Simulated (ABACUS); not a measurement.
## Electronic-structure run of CsI (part 2 of 2)

Continued. System: CsI (2 atoms in the cell). Method: Kohn-Sham DFT of a periodic cell, PBEsol, GBRV ultrasoft 1.5 PBEsol, no spin polarisation (ABACUS 3.10.1); cutoff 544.23 eV, 5×5×5 k-mesh, fermi-dirac of 0.05 eV. The structure derives from an entry of the Crystallography Open Database.

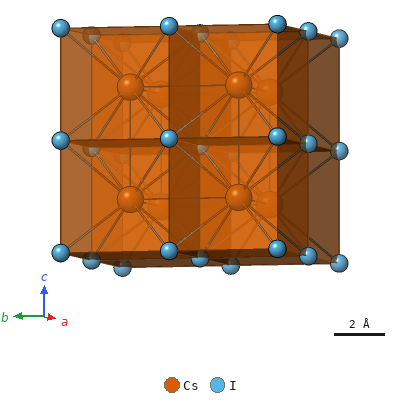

**Figure 1.** The structure (polyhedral view of the cell of the calculation, seen at an oblique angle; polyhedra are completed across the faces of the cell).

### Log, continued
```
----------------------------------------------------------
 E_KohnSham     -128.2450910867      -1744.8639793076
 E_Harris       -128.3023920864      -1745.6435994056
 E_Fermi        0.3900067384         5.3063139007
----------------------------------------------------------

 PW ALGORITHM --------------- ION=   1  ELEC=   2--------------------------------

 Density error is 0.0015995088664
                          Error Threshold = 0.000157647399046
----------------------------------------------------------
     Energy           Rydberg                 eV
----------------------------------------------------------
 E_KohnSham     -128.2493022491      -1744.9212751121
 E_Harris       -128.2693416383      -1745.1939249900
 E_Fermi        0.3827999456         5.2082604544
----------------------------------------------------------

 PW ALGORITHM --------------- ION=   1  ELEC=   3--------------------------------

 Density error is 0.000255105712936
                          Error Threshold = 9.99693041501e-06
----------------------------------------------------------
     Energy           Rydberg                 eV
----------------------------------------------------------
 E_KohnSham     -128.2494166278      -1744.9228313141
 E_Harris       -128.2490584580      -1744.9179581636
 E_Fermi        0.3821299619         5.1991448590
----------------------------------------------------------

 PW ALGORITHM --------------- ION=   1  ELEC=   4--------------------------------

 Density error is 1.6568863478e-06
                          Error Threshold = 1.59441070585e-06
----------------------------------------------------------
     Energy           Rydberg                 eV
----------------------------------------------------------
 E_KohnSham     -128.2494408732      -1744.9231611891
 E_Harris       -128.2489471157      -1744.9164432744
 E_Fermi        0.3824152988         5.2030270658
----------------------------------------------------------

 PW ALGORITHM --------------- ION=   1  ELEC=   5--------------------------------

 Density error is 1.32105288124e-07
                          Error Threshold = 1.03555396738e-08
----------------------------------------------------------
     Energy           Rydberg                 eV
----------------------------------------------------------
 E_KohnSham     -128.2494427299      -1744.9231864506
 E_Harris       -128.2494902782      -1744.9238333797
 E_Fermi        0.3771441946         5.1313100141
----------------------------------------------------------

 PW ALGORITHM --------------- ION=   1  ELEC=   6--------------------------------

 Density error is 1.7479914424e-09
                          Error Threshold = 8.25658050777e-10
----------------------------------------------------------
     Energy           Rydberg                 eV
----------------------------------------------------------
 E_KohnSham     -128.2494427747      -1744.9231870605
 E_KS(sigma->0) -128.2494427747      -1744.9231870605
 E_Harris       -128.2494446427      -1744.9232124760
 E_band         -4.4612108249        -60.6978871984
 E_one_elec     -3.9230496750        -53.3758291169
 E_Hartree      8.1223449255         110.5101721088
 E_xc           -77.9988162204       -1061.2283378517
 E_Ewald        -54.4499218049       -740.8291922007
 E_entropy(-TS) -0.0000000000        -0.0000000000
 E_descf        0.0000000000         0.0000000000
 E_exx          0.0000000000         0.0000000000
 E_Fermi        0.3771327287         5.1311540132
----------------------------------------------------------

 charge density convergence is achieved
 final etot is -1744.9231871 eV
 EFERMI = 5.1311540132 eV

 STATE ENERGY(eV) AND OCCUPATIONS    NSPIN == 1
 1/3 kpoint (Cartesian) = 0.0000 0.0000 0.0000 (2777 pws)
       1       -17.3440      0.0160000
       2       -7.68578      0.0160000
       3       -4.02147      0.0160000
       4       -4.02147      0.0160000
       5       -4.02147      0.0160000
       6        2.92194      0.0160000
       7        2.92194      0.0160000
       8        2.92194      0.0160000
       9        6.72288    2.39084e-16
      10        7.10873    1.06450e-19
      11        7.10873    1.06450e-19
      12        10.7765    1.47720e-51
      13        10.7765    1.47720e-51
      14        10.7765    1.47720e-51
      15        13.2210    8.64029e-73
      16        13.2210    8.64029e-73
      17        14.5541    2.27931e-84
      18        14.5541    2.27931e-84

 2/3 kpoint (Cartesian) = 0.043795 0.0000 0.0000 (2773 pws)
       1       -17.3354      0.0960000
       2       -7.68845      0.0960000
       3       -4.07882      0.0960000
       4       -3.99900      0.0960000
       5       -3.99900      0.0960000
       6        2.28009      0.0960000
       7        2.87054      0.0960000
       8        2.87054      0.0960000
       9        7.34624    5.52386e-21
      10        7.51680    1.82312e-22
      11        7.96794    2.19931e-26
      12        10.6528    1.05090e-49
      13        10.6528    1.05090e-49
      14        10.9532    2.58472e-52
      15        11.5479    1.76760e-57
      16        13.6856    4.78285e-76
      17        13.6856    4.78285e-76
      18        13.7461    1.42555e-76

 3/3 kpoint (Cartesian) = 0.087591 0.0000 0.0000 (2754 pws)
       1       -17.3213      0.0960000
       2       -7.69595      0.0960000
       3       -4.15472      0.0960000
       4       -3.96195      0.0960000
       5       -3.96195      0.0960000
       6        1.52836      0.0960000
       7        2.78386      0.0960000
       8        2.78386      0.0960000
       9        7.95637    2.77146e-26
      10        8.96730    4.59129e-35
      11        9.44419    3.30940e-39
      12        9.94897    1.36524e-43
      13        10.7814    8.02615e-51
      14        10.7814    8.02615e-51
      15        11.3424    1.07654e-55
      16        12.1551    9.40043e-63
      17        12.1551    9.40043e-63
      18        13.0340    2.18240e-70

------------------------------------------------------------------------------------------
 TOTAL-FORCE (eV/Angstrom)
------------------------------------------------------------------------------------------
                       Cs1         0.0000000000         0.0000000000         0.0000000000
                        I1         0.0000000000         0.0000000000         0.0000000000
------------------------------------------------------------------------------------------

----------------------------------------------------------------
 TOTAL-STRESS (KBAR)
----------------------------------------------------------------
        -4.8176961729         0.0000000000         0.0000000000
         0.0000000000        -4.8176961729         0.0000000000
        -0.0000000000        -0.0000000000        -4.8176961729
----------------------------------------------------------------
 TOTAL-PRESSURE: -4.817696 KBAR

 --------------------------------------------
 !FINAL_ETOT_IS -1744.9231870605151471 eV
 --------------------------------------------
```

### Standard output
```
ABACUS v3.10.1

               Atomic-orbital Based Ab-initio Computation at UStc

 dft_functional readin is: pbesol
 dft_functional in pseudopot file is: PBEsol
 Please make sure this is what you need
 dft_functional readin is: pbesol
 dft_functional in pseudopot file is: PBEsol
 Please make sure this is what you need

%%%%%%%%%%%%%%%%%%%%%%%%%%%%%%%%%%%%%%%%%%%%%%%%%%%%%%%%%%%%%%%%%%%%%%%%%%%%%%%%%%%%%%%%%%%%%%%%%%%%%%%%%
 Warning: the number of valence electrons in pseudopotential > 1 for Cs: [Xe] 6s1
 Pseudopotentials with additional electrons can yield (more) accurate outcomes, but may be less efficient.
 If you're confident that your chosen pseudopotential is appropriate, you can safely ignore this warning.
%%%%%%%%%%%%%%%%%%%%%%%%%%%%%%%%%%%%%%%%%%%%%%%%%%%%%%%%%%%%%%%%%%%%%%%%%%%%%%%%%%%%%%%%%%%%%%%%%%%%%%%%%

 UNIFORM GRID DIM        : 36 * 36 * 36
 UNIFORM GRID DIM(BIG)   : 50 * 50 * 50
 UNIFORM GRID DIM(DENSE) : 50 * 50 * 50
 ---------------------------------------------------------
 Self-consistent calculations for electrons
 ---------------------------------------------------------
 SPIN    KPOINTS         PROCESSORS  THREADS
 1       10              4           4
 ---------------------------------------------------------
 Use plane wave basis
 ---------------------------------------------------------
 ELEMENT NATOM       XC
 Cs      1
 I       1
 ---------------------------------------------------------
 Initial plane wave basis and FFT box
 ---------------------------------------------------------
 -------------------------------------------
 SELF-CONSISTENT :
 -------------------------------------------
 START CHARGE      : atomic
 ITER       ETOT/eV          EDIFF/eV         DRHO
 DA1     -1.74486398e+03   0.00000000e+00   2.5224e-02
 DA2     -1.74492128e+03  -5.72958046e-02   1.5995e-03
 DA3     -1.74492283e+03  -1.55620197e-03   2.5511e-04
 DA4     -1.74492316e+03  -3.29875039e-04   1.6569e-06
 DA5     -1.74492319e+03  -2.52615186e-05   1.3211e-07
 DA6     -1.74492319e+03  -6.09876774e-07   1.7480e-09
----------------------------------------------------------------
 TOTAL-STRESS (KBAR)
----------------------------------------------------------------
        -4.8176961729         0.0000000000         0.0000000000
         0.0000000000        -4.8176961729         0.0000000000
        -0.0000000000        -0.0000000000        -4.8176961729
----------------------------------------------------------------
 TOTAL-PRESSURE: -4.817696 KBAR
```

The run was set up as follows.

### Input file
```
INPUT_PARAMETERS
suffix              CsI
calculation         scf
basis_type          pw
pseudo_dir          ./
symmetry            1
dft_functional      pbesol
ecutwfc             40
pseudo_rcut         10
nspin               1
nbands              18
ks_solver           dav
smearing_method     fd
smearing_sigma      0.00367493
scf_thr             1e-08
scf_nmax            100
mixing_type         broyden
mixing_beta         0.7
cal_force           1
cal_stress          1
ecutrho             320
out_chg             1
kpar                4
```

### File STRU
```
ATOMIC_SPECIES
Cs 132.9055 cs_pbesol_v1.uspp.F.UPF
I 126.9045 i_pbesol_v1.uspp.F.UPF

LATTICE_CONSTANT
1.8897261246

LATTICE_VECTORS
4.5667000000 0.0000000000 0.0000000000
0.0000000000 4.5667000000 0.0000000000
0.0000000000 0.0000000000 4.5667000000

ATOMIC_POSITIONS
Cartesian

Cs
0.0
1
0.0000000000 0.0000000000 0.0000000000 1 1 1

I
0.0
1
2.2833500000 2.2833500000 2.2833500000 1 1 1
```

### File KPT
```
K_POINTS
0
Gamma
5 5 5 0 0 0
```

Launched with:
```bash
OMP_NUM_THREADS=1 mpirun -np 4 abacus > log
```

### Results in brief

- outcome: converged
- space group (tolerance 0.01 Å): Pm-3m (221)
- electrons treated: 16
- free energy: −1744.9232 eV
- Fermi energy of the self-consistent step: 5.131 eV
- gap on the k-point mesh: 3.76 eV
- pressure: −0.48 GPa
- largest force (length of the vector): under 0.001 eV/Å
- hardware: 4 threads of Intel Xeon (Sapphire Rapids), 16 GiB of memory available, shared host
